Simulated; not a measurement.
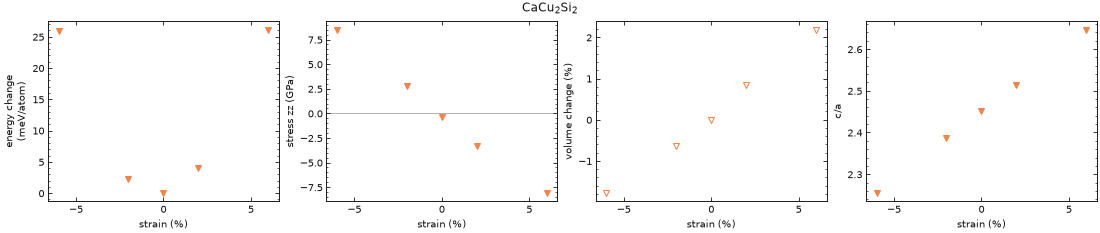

Plotted: energy change, stress zz, volume change and c/a against strain for CaCu₂Si₂, space group I4/mmm (No. 139).

Starting cell:
```xyz
10
Lattice="4.0034 0.0000 0.0000 0.0000 4.0034 0.0000 0.0000 0.0000 9.8159" Properties=species:S:1:pos:R:3 pbc="T T T"
Ca    0.0000    0.0000    0.0000
Ca    2.0017    2.0017    4.9079
Si    0.0000    0.0000    3.7264
Si    2.0017    2.0017    1.1815
Si    2.0017    2.0017    8.6344
Si    0.0000    0.0000    6.0894
Cu    0.0000    2.0017    2.4540
Cu    2.0017    0.0000    2.4540
Cu    2.0017    0.0000    7.3619
Cu    0.0000    2.0017    7.3619
```

Computed with an electronic-structure code: energy, stress and cell of a relaxed crystal along a series of strains, atoms and what the cell freedom names relaxed within the symmetry; stress is positive in compression; plane waves with PAW datasets, Γ-centred k mesh; energies extrapolated to zero smearing. Level: PBEsol, no spin polarisation.

wave cutoff 420 eV; k mesh 10×10×4; occupations Gaussian; smearing width 0.1 eV; strain kind uniaxial along c; cell freedom lengths a and b free, angles held.

The points at strain −4 % and 4 % are left out of the plot. What values does the calculation give there?

```
strain (%)  energy change (meV/atom)  stress zz (GPa)  volume change (%)     c/a
        -4                     11.33             5.90              -1.29  2.3212
         4                     12.81            -5.72               1.44  2.5819
```

Keep in mind: given cell holds a small stress on this mesh.

Wall time of the runs with 10 atoms in the input: PBEsol single point, 54 s; PBEsol cell relaxation (6 runs), 3.7 to 4.9 min each. They ran on one thread of Arm Neoverse V1. Launch command: `dft run input.yaml --threads 1 --pin off --max-ram 2560MiB --backend cpu --events-out ev --progress --plain --runs-dir out`. The times give a sense of scale, and aren't a controlled comparison. The hosts were shared, and the program was a development build.
